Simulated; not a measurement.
Band-structure calculation, with input and output: WSe$_{2}$

- system: WSe$_{2}$ (Pm, 3 atoms in the cell)
- method: DFT, PBE, plane waves, PAW, no spin polarisation

The structure derives from a Materials Project entry. The geometry comes from this level: r2scan-rvv10 (a point of a series of strains). It belongs to a series of runs on one base structure; here: shear_xy strain -5.1%. Figures and captions count atoms from 1; the log counts them from 0 in places.

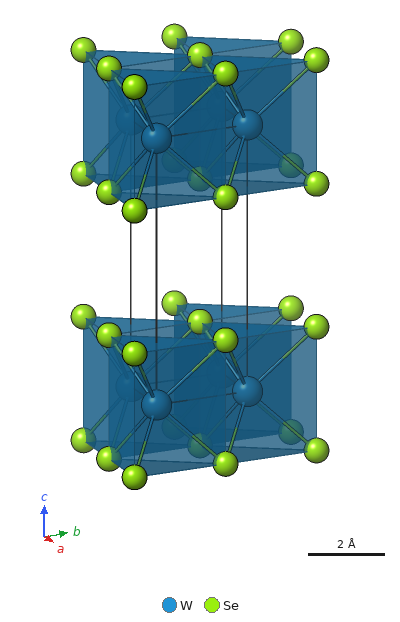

*The input geometry (polyhedral view of the cell of the calculation, seen slightly off an axis; polyhedra are completed across the faces of the cell).*

### Key numbers

| quantity | value |
| --- | --- |
| outcome | converged |
| space group (tolerance 0.01 Å) | Pm (6) |
| electrons treated | 46 |
| free energy | −21324.5868 eV |
| Fermi energy | 11.613 eV |
| gap on the k-point mesh | 1.36 eV |
| pressure | 3.26 GPa |
| largest force (length of the vector) | 0.295 eV/Å |
| hardware | 4 threads of Arm Neoverse V2, 24 GiB of memory available, shared host |
| wall time | 9.2 s (CPU time 36 s) |
| peak memory | 0.58 GiB |

### Remarks

Spin–orbit coupling is left out, which matters for W.

### Input file
```yaml
crystal:
  lattice:
    - [3.2972133755, -0.0845735231, 0.0]
    - [-1.7218495072, 2.8977573065, 0.0]
    - [0.0, 0.0, 7.184272763]
  atoms:
    - { symbol: W, position: [0.0039334817, 0.0003745799, 0.0] }
    - { symbol: Se, position: [0.3313665924, 0.6664793767, 0.2318576328] }
    - { symbol: Se, position: [0.3313665924, 0.6664793767, 0.7681423672] }
kpoints:
  mp_grid: { grid: [12, 12, 4] }
  band_path:
    path:
      - [0.0, 0.0, 0.0]
      - [0.5, 0.0, 0.0]
      - [0.3333333333, 0.3333333333, 0.0]
      - [0.0, 0.0, 0.5]
      - [0.5, 0.0, 0.5]
      - [0.3333333333, 0.3333333333, 0.5]
      - [0.182292, 0.171875, 0.0]
    npoints: 1
hamiltonian:
  xc: pbe
scf:
  occupations: { method: fermi_dirac, width: 0.02 }
  n_extra_bands: 4
output:
  forces: true
  stress: true
  eigenvalues: true
  write_density: true
  write_potential: true
  elf: true
  volumetric_format: npy
```

Launch command:
```bash
dft run input.yaml --threads 4 --pin off --max-ram 5529MiB --backend cpu --events-out ev --progress --plain --runs-dir out
```

### Log
```
scf.n_extra_bands = 4 over 23 filled bands (N_el = 46.0): the run solves 27 bands
Engine: dft, aarch64-unknown-linux-gnu
Pseudopotentials: kind: paw
Pseudopotential: W, paw, valence charge 14, recommended cutoff 420 eV (normal), W.paw
Pseudopotential: Se, paw, valence charge 16, recommended cutoff 420 eV (normal), Se.paw
Functional definition: PBE
  parameter kappa = 0.804
  parameter beta = 0.06672455060314922
  exchange = pbe_x(kappa = kappa, mu = beta*pi^2/3)
  correlation = pbe_c(beta = beta)
Crystal: 3 atoms, lattice volume = 67.596 Å³
Basis set: ecut = 420 eV, 1341 PW (Γ), exchange–correlation on 48×48×100 points (8 copies of the dense FFT grid, shifted against one another)
Bands: 27, of which v1, the nominal top of the filled ones, is band 23 counted from 1 (22 counted from 0)
Symmetry: 2 space group operations
Space group: Pm (ITA 6), of the structure as read, at distance tolerance 4.1e-5 Å
k-points: 222 of 576 (time reversal used)
Non-local potential: W, projectors of the file, l = 0: 3, l = 1: 2, l = 2: 2, l = 3: 1
Non-local potential: Se, projectors of the file, l = 0: 2, l = 1: 2, l = 2: 3, l = 3: 1
PAW form: soft (Blöchl's): semilocal exchange-correlation on the pseudo side does not see the compensation charge
PAW one-centre angular grid: W, 590 points (default); XC on 64 Gauss nodes
PAW one-centre angular grid: Se, 590 points (default); XC on 64 Gauss nodes
Initial density: superposition of atomic densities (neutral atoms: chi_scale 0, normalization atom), corrected by the library's trained network
Initial wavefunctions: pseudopotential atomic-orbital guess
Functional: x = pbe(κ = 0.804, μ = 0.2195149727645171), c = pbe(β = 0.06672455060314922)
SCF iter   1: F=—  HF=-21324.581282 eV  |F-HF|=—  |Δ(HF+E_count)|=         —  Δρ=4.45e-3  dr2=1.07e-2  ethr=1.77e-3  ⟨swp⟩=6.4  Hψ=24612  notcnv=0
preconditioner: auto → Resta (q_TF=auto, 2.559 Å⁻¹)  ε∞=6.3  [insulator: Δε(μ)=1.361 eV  Ē_g=8.330 eV  σ=0.020 eV  W_gap=1.00  n_scr=22 (ndim 8)  ℏωp=19.2 eV  f_vac=0.159  D(μ)=0.00/eV (n_scr^D=0)  ε∞_Penn≈6.3]
SCF iter   2: F=—  HF=-21324.584665 eV  |F-HF|=—  |Δ(HF+E_count)|=   3.38e-3  Δρ=2.55e-3  dr2=2.25e-3  ethr=2.32e-5  ⟨swp⟩=2.0  Hψ=10182  notcnv=0
SCF iter   3: F=—  HF=-21324.586674 eV  |F-HF|=—  |Δ(HF+E_count)|=   2.01e-3  Δρ=7.78e-4  dr2=8.07e-4  ethr=4.90e-6  ⟨swp⟩=2.0  Hψ=8786  notcnv=0
SCF iter   4: F=—  HF=-21324.586749 eV  |F-HF|=—  |Δ(HF+E_count)|=   7.44e-5  Δρ=1.86e-4  dr2=4.26e-5  ethr=1.75e-6  ⟨swp⟩=2.0  Hψ=7893  notcnv=0
SCF iter   5: F=—  HF=-21324.586768 eV  |F-HF|=—  |Δ(HF+E_count)|=   1.92e-5  Δρ=7.90e-5  dr2=1.28e-5  ethr=9.27e-8  ⟨swp⟩=2.0  Hψ=10878  notcnv=0
SCF iter   6: F=—  HF=-21324.586769 eV  |F-HF|=—  |Δ(HF+E_count)|=   1.74e-6  Δρ=3.60e-5  dr2=1.63e-6  ethr=2.78e-8  ⟨swp⟩=2.0  Hψ=10822  notcnv=0
SCF iter   7: F=-21324.586773 eV  HF=-21324.586772 eV  |F-HF|=2.27e-7  |Δ(HF+E_count)|=   2.80e-6  Δρ=9.31e-6  dr2=9.14e-8  ethr=2.17e-10  ⟨swp⟩=8.7  Hψ=45152  notcnv=0
SCF 1 converged in 7 iterations: F = -21324.586773 eV  dr2 = 9.14e-8
  greatest PAW one-centre occupation: 1.000 electrons in one spin orbital (limit 2), on the Se atom at site 2 (counted from 0), in its partial waves of l = 2
```

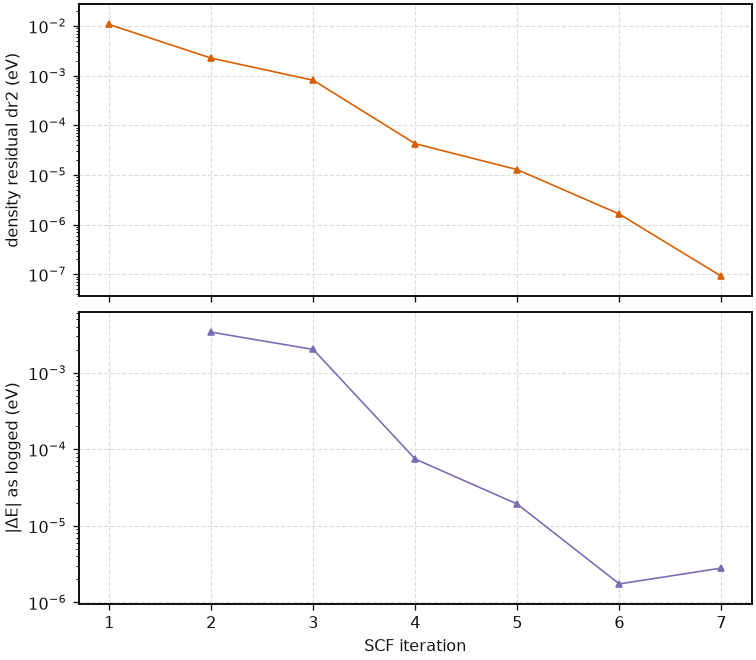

*Convergence of the self-consistent field: density residual dr2 and size of the energy change against the SCF iteration.*

The residual falls at every step.

```
NSCF: frozen V_eff on 7 k-points
SCF converged after 7 iterations
Free energy (F): -21324.586773 eV
Harris-Foulkes:  -21324.586772 eV  (|F-HF|=2.27e-7)
Internal energy: -21324.586773 eV  (E = F + TS)
E sigma→0 (E₀):  -21324.586773 eV
Fermi energy:    11.612985 eV
--- Per-component energies (eV) ---
  E_band       = -922.389603
  E_kinetic    = 689.732142
  E_local      = -6869.686573  (includes V_loc(G=0)·N_el)
  E_nonlocal   = -1189.910417
  E_hartree    = 3286.021663
  E_xc         = -476.507050
  E_vxc        = -436.715728  (∫ρ·V_xc dr)
  E_paw        = -12385.514436  (= ΣΔE_a)
  E_vpaw       = 312.146039  (= ΣTr[D̂ρ^β])
  E_aug_tail   = -0.001247  (compensation charges beyond the density's cutoff)
  E_ewald      = -4378.720855
  E_smearing   = -0.000000  (= −TS)
  E_closure    = 0.000000  (closes the sum)
  Σ components = -21324.586773   (vs F -21324.586773, Δ=0.00e0)
--- Forces (eV/Å), atoms counted from 1 ---
  atom   1  W      0.04774669     0.00027569    -0.00000000
  atom   2  Se    -0.02386439    -0.00013947     0.29363737
  atom   3  Se    -0.02386439    -0.00013947    -0.29363737
  max |Σ_I F_I| component: 1.79e-5 eV/Å
--- Stress (GPa, compression-positive) ---
        2.760661       3.612043      -0.000000
        3.612043       3.131787      -0.000000
       -0.000000      -0.000000       3.886201
  P = ⅓ Tr σ = 3.2595 GPa (32.595 kbar)
--- Band table (eV; the first three rows and the last of 222) ---
  k-point 0: bands = ["-63.0646", "-36.6487", "-36.6481", "-36.6479", "-36.6473", "-36.6162", "-36.6150", "-36.6149", "-36.6138", "-36.6023", "-36.5998", "-27.3553", "-27.2661", "-27.1823", "-3.9858", "-2.6125", "4.4122", "8.2119", "8.7800", "9.3376", "9.5036", "9.8397", "10.1980", "13.7346", "13.7398", "14.0405", "14.2526"]
  k-point 1: bands = ["-63.0646", "-36.6487", "-36.6481", "-36.6479", "-36.6473", "-36.6162", "-36.6150", "-36.6149", "-36.6138", "-36.6022", "-36.5999", "-27.3552", "-27.2661", "-27.1823", "-3.9548", "-2.6693", "4.6182", "8.2155", "8.6128", "8.7847", "9.4517", "9.8240", "10.6937", "13.6950", "13.7897", "14.0071", "14.2958"]
  k-point 2: bands = ["-63.0646", "-36.6487", "-36.6481", "-36.6479", "-36.6473", "-36.6161", "-36.6150", "-36.6149", "-36.6138", "-36.6021", "-36.6000", "-27.3553", "-27.2661", "-27.1823", "-3.9214", "-2.7282", "4.8612", "8.0591", "8.2194", "8.7881", "9.4418", "9.8162", "10.9328", "13.6781", "13.8168", "13.9812", "14.3313"]
  k-point 221: bands = ["-63.0560", "-36.6486", "-36.6476", "-36.6442", "-36.6438", "-36.6173", "-36.6165", "-36.6157", "-36.6143", "-36.6004", "-36.5980", "-27.4734", "-27.3112", "-27.2296", "-2.0425", "-1.8800", "4.4658", "5.7035", "6.7842", "8.1446", "8.3035", "9.8879", "10.2986", "13.2456", "13.7266", "14.3692", "15.4005"]
```

### File rho_z.tsv
```
# z_ang	rho[e/angstrom^3]
# format = dft-planar-average/11
# lattice	3.297213376	-0.084573523	0.000000000
# lattice	-1.721849507	2.897757306	0.000000000
# lattice	0.000000000	0.000000000	7.184272763
# sites	3
# site	74	0.012324558	0.000752773	0.000000000
# site	34	-0.054990826	1.903270643	1.665728476
# site	34	-0.054990826	1.903270643	5.518544287
0.000000	1.138693e0
0.143685	1.114927e0
0.287371	1.027811e0
0.431056	8.699155e-1
0.574742	6.843026e-1
0.718427	5.385357e-1
0.862113	4.684245e-1
1.005798	4.882832e-1
1.149484	6.284780e-1
1.293169	9.596370e-1
1.436855	1.499784e0
1.580540	1.998340e0
1.724225	2.035589e0
1.867911	1.560883e0
2.011596	9.675663e-1
2.155282	5.577136e-1
2.298967	3.407383e-1
2.442653	2.285426e-1
2.586338	1.599543e-1
2.730024	1.093264e-1
2.873709	7.326743e-2
3.017395	4.876947e-2
3.161080	3.297409e-2
3.304765	2.327450e-2
3.448451	1.817094e-2
3.592136	1.651721e-2
3.735822	1.817094e-2
3.879507	2.327450e-2
4.023193	3.297409e-2
4.166878	4.876947e-2
4.310564	7.326743e-2
4.454249	1.093264e-1
4.597935	1.599543e-1
4.741620	2.285426e-1
4.885305	3.407383e-1
5.028991	5.577136e-1
5.172676	9.675663e-1
5.316362	1.560883e0
5.460047	2.035589e0
5.603733	1.998340e0
5.747418	1.499784e0
5.891104	9.596370e-1
6.034789	6.284780e-1
6.178475	4.882832e-1
6.322160	4.684245e-1
6.465845	5.385357e-1
6.609531	6.843026e-1
6.753216	8.699155e-1
6.896902	1.027811e0
7.040587	1.114927e0
```

### File v_z.tsv
```
# z_ang	v_es[eV]	v_tot[eV]
# format = dft-planar-average/11
# xc	pbe
# density_cutoff_ev	1680
# datasets	W=:simpson_from_first_knot:soft	Se=:simpson_from_first_knot:soft
# lattice	3.297213376	-0.084573523	0.000000000
# lattice	-1.721849507	2.897757306	0.000000000
# lattice	0.000000000	0.000000000	7.184272763
# sites	3
# site	74	0.012324558	0.000752773	0.000000000
# site	34	-0.054990826	1.903270643	1.665728476
# site	34	-0.054990826	1.903270643	5.518544287
0.000000	-5.271857e0	-1.973757e1
0.143685	-4.768102e0	-1.908579e1
0.287371	-3.319547e0	-1.726727e1
0.431056	-1.157169e0	-1.452193e1
0.574742	1.341971e0	-1.140482e1
0.718427	3.482210e0	-8.743372e0
0.862113	4.658143e0	-7.312910e0
1.005798	5.072121e0	-6.837351e0
1.149484	5.278640e0	-6.787108e0
1.293169	5.525710e0	-6.777289e0
1.436855	5.751279e0	-6.769672e0
1.580540	5.939553e0	-6.608691e0
1.724225	6.131076e0	-6.243107e0
1.867911	6.388625e0	-5.540094e0
2.011596	6.791615e0	-4.506863e0
2.155282	7.461020e0	-3.046453e0
2.298967	8.618427e0	-1.081025e0
2.442653	1.037680e1	1.550373e0
2.586338	1.229504e1	4.362133e0
2.730024	1.366784e1	6.657035e0
2.873709	1.445838e1	8.277243e0
3.017395	1.495887e1	9.562735e0
3.161080	1.527083e1	1.051820e1
3.304765	1.546110e1	1.142666e1
3.448451	1.555995e1	1.203049e1
3.592136	1.559271e1	1.183149e1
3.735822	1.555995e1	1.203049e1
3.879507	1.546110e1	1.142666e1
4.023193	1.527083e1	1.051820e1
4.166878	1.495887e1	9.562735e0
4.310564	1.445838e1	8.277243e0
4.454249	1.366784e1	6.657035e0
4.597935	1.229504e1	4.362133e0
4.741620	1.037680e1	1.550373e0
4.885305	8.618427e0	-1.081025e0
5.028991	7.461020e0	-3.046453e0
5.172676	6.791615e0	-4.506863e0
5.316362	6.388625e0	-5.540094e0
5.460047	6.131076e0	-6.243107e0
5.603733	5.939553e0	-6.608691e0
5.747418	5.751279e0	-6.769672e0
5.891104	5.525710e0	-6.777289e0
6.034789	5.278640e0	-6.787108e0
6.178475	5.072121e0	-6.837351e0
6.322160	4.658143e0	-7.312910e0
6.465845	3.482210e0	-8.743372e0
6.609531	1.341971e0	-1.140482e1
6.753216	-1.157169e0	-1.452193e1
6.896902	-3.319547e0	-1.726727e1
7.040587	-4.768102e0	-1.908579e1
```

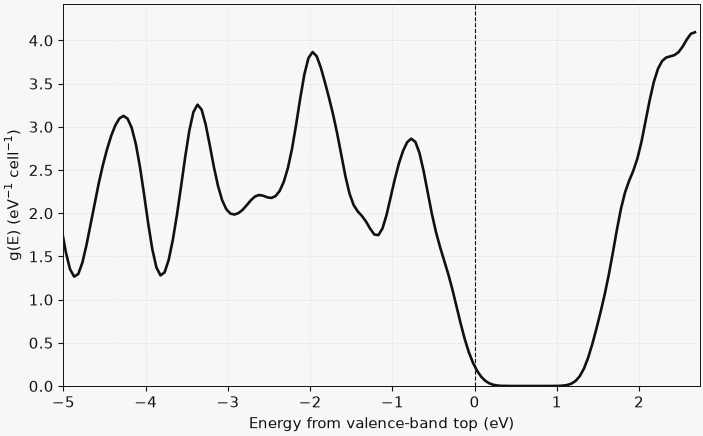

*Density of states (the curve is built from the levels of the k mesh with Gaussians 0.3 eV wide, which also blur the band edges), with energies from the valence-band top.*

There is a gap of 1.36 eV on the k-point mesh. The curves stop near 2.0 eV above the Fermi level, where the computed bands end. Small ripples come from the finite k-point mesh.

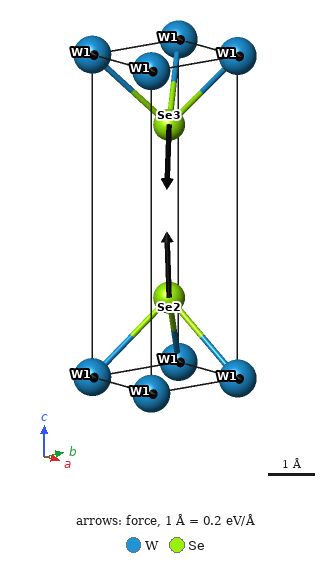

*Forces on the atoms as black arrows (ball-and-stick view of the cell of the calculation, seen slightly off an axis; atoms are numbered from 1 in the order of the input).*

The largest act on Se2, Se3 (0.29 eV/Å). The geometry is not a stationary point of this energy.

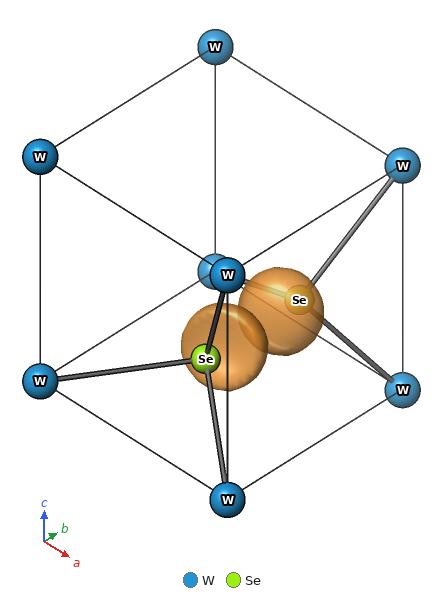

*Isosurface of the electron localisation function at 0.85 (orange), seen slightly off an axis. Core shells and regions of very low density are left out. Sticks mark near contacts. The outline is the cell set on symmetry axes.*

Along the contacts the grid gives the following. W–Se (2.51 Å): the ELF is about 0.55 at the midpoint. The fields are those of the smooth PAW valence density.

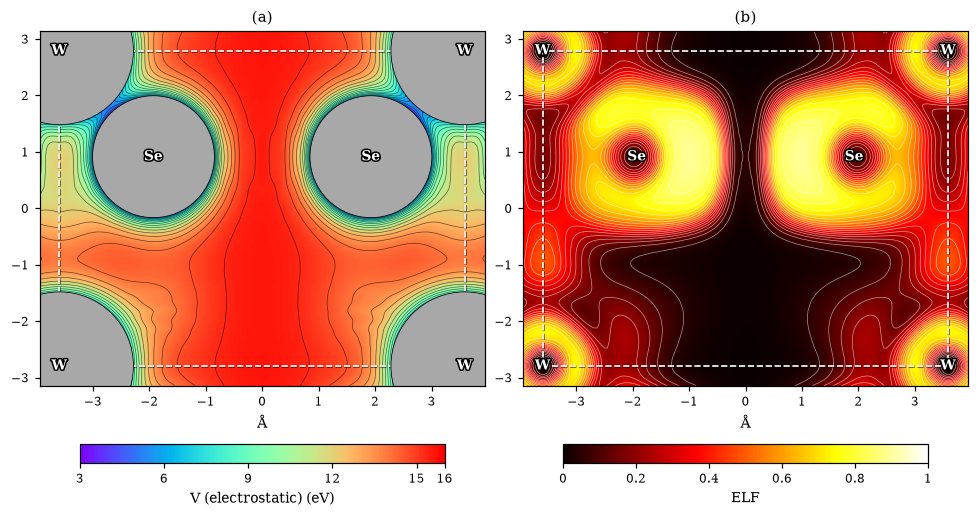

*(a) electrostatic potential (local pseudopotential plus Hartree) felt by an electron; (b) ELF on the (101) plane of the conventional cell. Grey discs, where drawn, cover atomic cores.*

The section cuts through W and Se sites. W–Se (2.51 Å): the ELF is about 0.55 at the midpoint. The strong features right at W lie inside the PAW spheres (semicore, d or f shells) and say nothing about bonding. Outside the cores the potential energy rises away from the atoms and is highest about 2.6 Å from the nearest atoms; outside the discs it spans about 12 eV, and its zero is arbitrary.
